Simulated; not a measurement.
Structure data:

```xyz
2
Lattice="2.9100 0.0000 0.0000 0.0000 2.9100 0.0000 0.0000 0.0000 2.9100" Properties=species:S:1:pos:R:3 pbc="T T T"
Al    0.0000    0.0000    0.0000
Fe    1.4550    1.4550    1.4550
```

### Before looking at a picture, describe the arrangement of atoms.

The structure is one of AlFe. The structure has Pm-3m (No. 221) symmetry and a primitive cubic lattice. Structure type: caesium chloride (CsCl, B2) type. Content of the cell: 1 Al, 1 Fe (Z = 1). Al is coordinated by eight Fe in a cubic arrangement at 2.52 Å. The neighbours of Fe are eight Al in a cubic arrangement at 2.52 Å. The bonds build a three-dimensional framework.

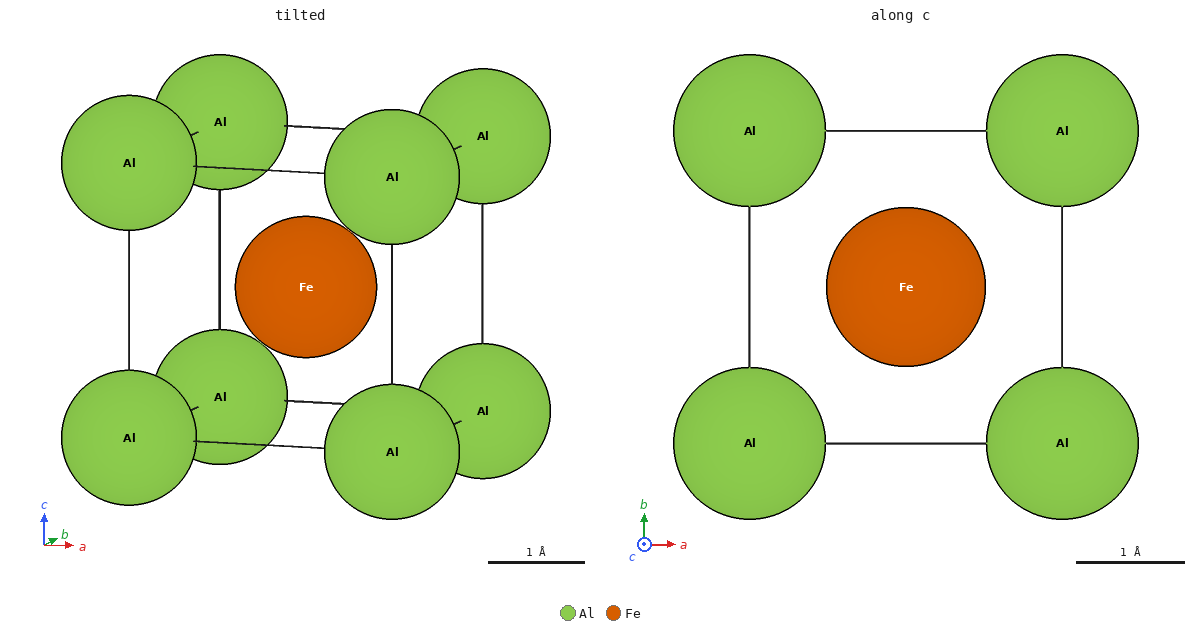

The figure gives a spheres-only picture of the atoms, viewed slightly off an axis and along the c axis. Lines trace the edges of the conventional unit cell. Colours: aluminium green, iron orange.

It goes back to a structure as deposited in the Crystallography Open Database. Earlier steps of the study may have refined or changed the cell and positions. It went into a calculation with the program.

At this level of theory the cell isn't at rest (stretched, at -6 GPa), so its distances can differ from those at equilibrium, the more so the softer the solid.

A run of the PBE single point behind this (2 atoms in its input) took 2.4 s (wall time) on one thread of AMD EPYC 7R43 (Zen 3), with a peak memory of 0.32 GiB. The command was `dft run input.yaml --threads 1 --pin off --max-ram 2560MiB --backend cpu --events-out ev --progress --plain --runs-dir out`. The host was shared with other jobs. The program was a development build.
